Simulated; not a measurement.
System: TaN (space group P-6m2).

Calculation: plane-wave DFT, no spin polarisation; energies at scaled volumes of the given cell, shape and fractions fixed, counted from the fit's minimum, third-order Birch-Murnaghan fit. All runs: no spin polarisation.

- k mesh: 6×6×6
- occupations: Fermi–Dirac
- smearing width: 0.05 eV
- potentials: built-in PAW
- wave cutoff: 420 eV
- density cutoff: 1680 eV

What does the calculation give for the pressure against volume, with one curve for each functional? The cases: PBE0; HSE06.

The fitted equilibrium volumes, smallest first, are HSE06 10.671, PBE0 10.680 Å³/atom. The fitted bulk moduli, smallest first, are HSE06 373.0, PBE0 373.7 GPa. For PBE0, the pressure falls from 22.17 GPa at volume 10.13 Å³/atom to −21.78 GPa at 11.42 Å³/atom, and changes sign near 10.68 Å³/atom. For HSE06, the pressure falls from 21.75 GPa at volume 10.13 Å³/atom to −21.95 GPa at 11.42 Å³/atom, and changes sign near 10.67 Å³/atom.

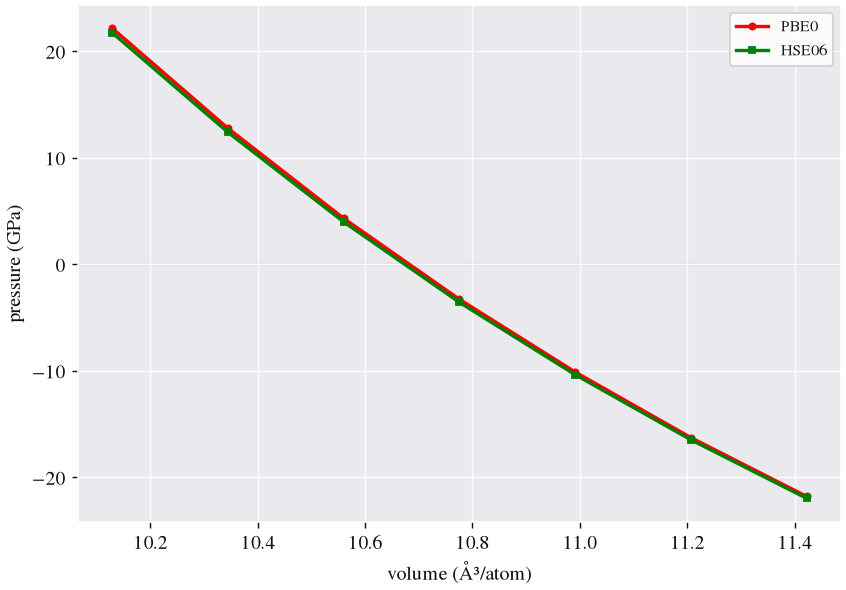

Limits of the calculation: the atomic fractions, and in a volume scan the shape, are frozen while scaling, which makes layered, chain and framework solids too stiff.

Time and hardware: 16 timed runs behind this (inputs of 2 atoms) took 8 s to 1.7 min of wall time each (median 11 s), on 2 threads of AMD EPYC 7R13 (Zen 3), plus one NVIDIA H100 GPU for 14 of the runs. The hosts were shared with other jobs. The program was a development build.
